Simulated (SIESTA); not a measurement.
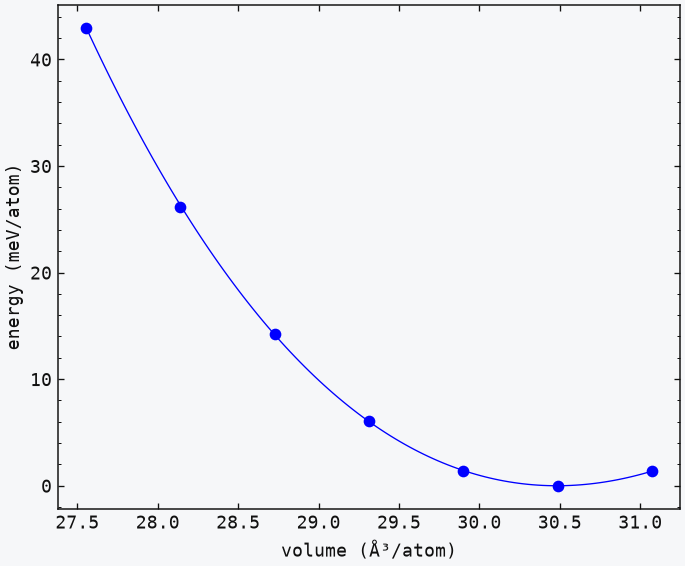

Plotted: energy against volume for Pb, space group P6_3/mmc (No. 194).

Cell as given: a = 3.480 Å, b = 3.480 Å, c = 5.590 Å, α = 90.00°, β = 90.00°, γ = 120.00°; 2 atoms.

Method: DFT in numerical atomic orbitals with pseudopotentials, no spin polarisation; energies at scaled volumes of the given cell, shape and fractions fixed, counted from the fit's minimum, third-order Birch-Murnaghan fit (SIESTA 5.4.2). Level: PBEsol.

k mesh 9×9×5; occupations Fermi–Dirac; smearing width 0.05 eV; potentials PseudoDojo 0.4 standard, converted to PSML, two zetas on semicore shells; program settings basis DZP, mesh cutoff 500 Ry.

This calculation gives: equilibrium volume 30.48 Å³/atom and bulk modulus 39.8 GPa.

Now the level changes from PBEsol to LDA. What happens?

The equilibrium volume falls from 30.48 to 29.39 Å³/atom (−3.6 %) and the bulk modulus rises from 39.8 to 45.2 GPa (+14 %).

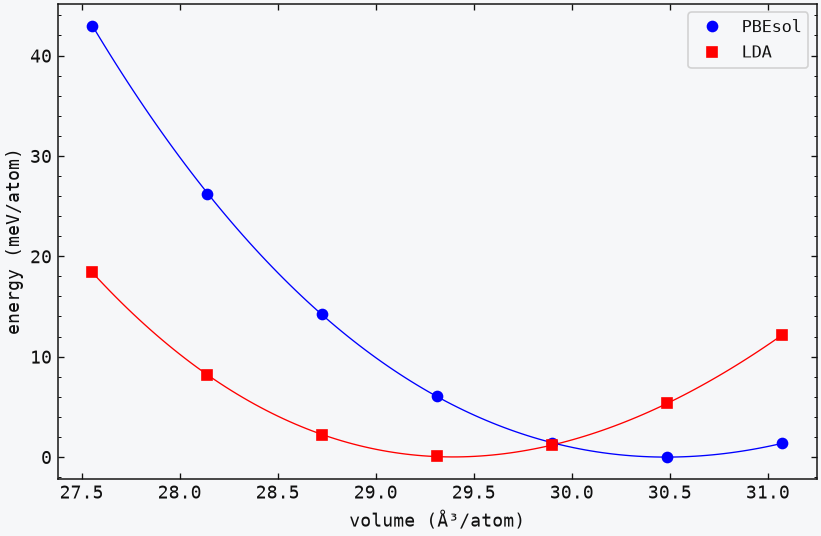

The two results together.

For both, limits of the calculation: mulliken charges of long orbitals; spin-orbit coupling left out, heavy elements; the atomic fractions, and in a volume scan the shape, are frozen while scaling, which makes layered, chain and framework solids too stiff.

V0 and the bulk modulus come from third-order Birch–Murnaghan fits.

Wall time of the runs with 2 atoms in the input: LDA single point (7 runs), 39 to 45 s each; PBEsol single point (7 runs), 41 to 55 s each; LDA equation of state, 4.9 min; PBEsol equation of state, 5.5 min. They ran on one thread of Arm Neoverse V1. This isn't a like-for-like benchmark. The hosts were shared with other jobs.
